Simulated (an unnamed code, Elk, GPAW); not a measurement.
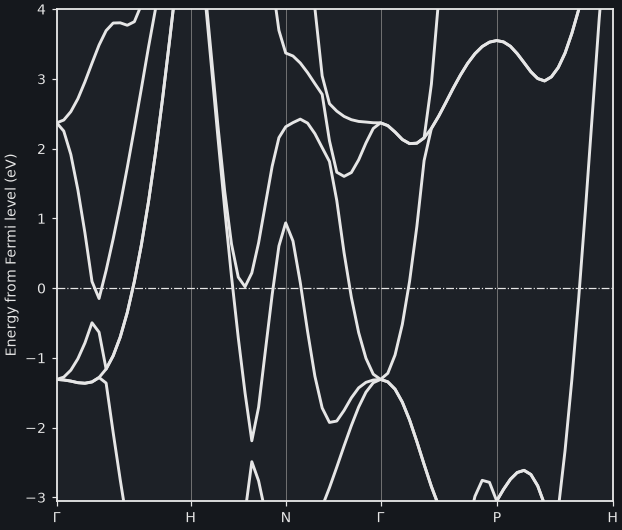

Band structure. Energies are counted from the Fermi level.

Which system does the plot belong to?
A. BaH2, space group P6_3/mmc, 6 atoms in the cell (a = 4.641 Å, c = 6.055 Å (hexagonal axes)); PBEsol
B. C, space group P6_3/mmc (No. 194), 8 atoms in the cell (a = 2.522 Å, c = 8.237 Å (hexagonal axes)); SCAN
C. bcc W, space group Im-3m, 1 atom in the primitive cell, volume scaled by a factor 0.95 (cubic a = 3.111 Å); PBEsol
D. rocksalt LaP, space group Fm-3m (No. 225), 2 atoms in the primitive cell (cubic a = 6.025 Å); LDA

C. A metal: bands cross the Fermi level along this path. At Γ the nearest levels lie 1.31 eV below and 2.37 eV above the Fermi level. A body-centred cubic lattice: the path Γ–H–N–Γ–P–H runs through the special points of its Brillouin zone.

Elk; PBEsol, all-electron APW+lo, no spin polarisation, no spin-orbit coupling, 12×12×12 k mesh, Fermi-Dirac smearing of 0.05 eV.

Spin-orbit coupling is left out, which matters for W. Bands are joined in order of energy, so crossings between the computed points show as kinks or gaps.

One program was a development build of the unnamed code.
